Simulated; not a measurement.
**ZnO2: density, localisation and related maps**

```
CELL_PARAMETERS angstrom
4.86879 0.00000 0.00000
0.00000 4.86879 0.00000
0.00000 0.00000 4.86879
ATOMIC_POSITIONS crystal
Zn 0.00000 0.50000 0.50000
Zn 0.50000 0.50000 0.00000
Zn 0.50000 0.00000 0.50000
Zn 0.00000 0.00000 0.00000
O 0.41248 0.08752 0.91248
O 0.08752 0.91248 0.41248
O 0.91248 0.41248 0.08752
O 0.58752 0.58752 0.58752
O 0.41248 0.41248 0.41248
O 0.08752 0.58752 0.91248
O 0.91248 0.08752 0.58752
O 0.58752 0.91248 0.08752
```

Space group Pa-3; a cell that goes back to a database of computed crystals (as listed there, or changed since), not necessarily the ambient phase.

Theory: DFT PBEsol, scalar-relativistic, plane waves, PAW.

Core electrons are frozen (PAW), and the valence fields are smoothed inside the atomic spheres.

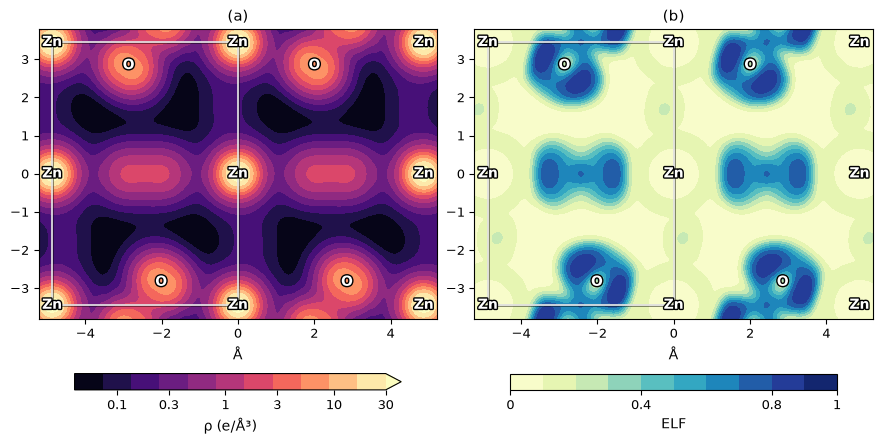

Figure 1. (a) valence pseudo-density; (b) ELF on the (011) plane of the conventional cell.

> Describe what can be read from this map.

Atoms in the plane: Zn and O.
Atoms just off the plane (O, 0.6 Å away) can leave unmarked features too.
Zn–O (2.10 Å): ρ at the midpoint is about 0.46 e/Å³; the ELF peaks at about 0.90 in the valence shell of O, 0.6 Å from its nucleus, and is about 0.20 at the midpoint (no localised pair shows between them).
Between the atoms the lowest density in this plane is 0.04 e/Å³.

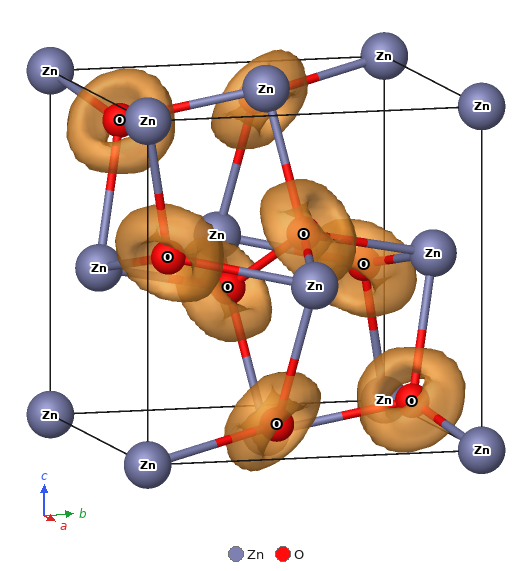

Figure 2. Isosurface of the ELF at 0.8 (orange), seen slightly off an axis. Only the valence region is drawn (cores and ρ < 0.01 e/Å³ removed). Sticks mark near contacts.

> Identify the bonds, lone pairs and shells in this picture.

The surface consists of eight regions wrapped around O (the valence shell of each), counted in one cell of 12 atoms. Regions shared between cells count once. Along the contacts the grid gives the following. O–O (1.48 Å): the ELF peaks at about 0.70 between the atoms.

> Does the calculation give a band gap?

It is gapped, with a Kohn–Sham gap of 2.2 eV on the k-point mesh (the band edges may lie off the mesh, which would make the gap smaller).

Run time: the PBEsol single point behind this (12 atoms in its input) took 8.2 s on 2 threads of Arm Neoverse V1, with a peak memory of 0.46 GiB. Launch command: `dft run input.yaml --threads 2 --pin off --max-ram 5120MiB --backend cpu --events-out ev --progress --plain --runs-dir out`. The host was shared with other jobs. The program was a development build.
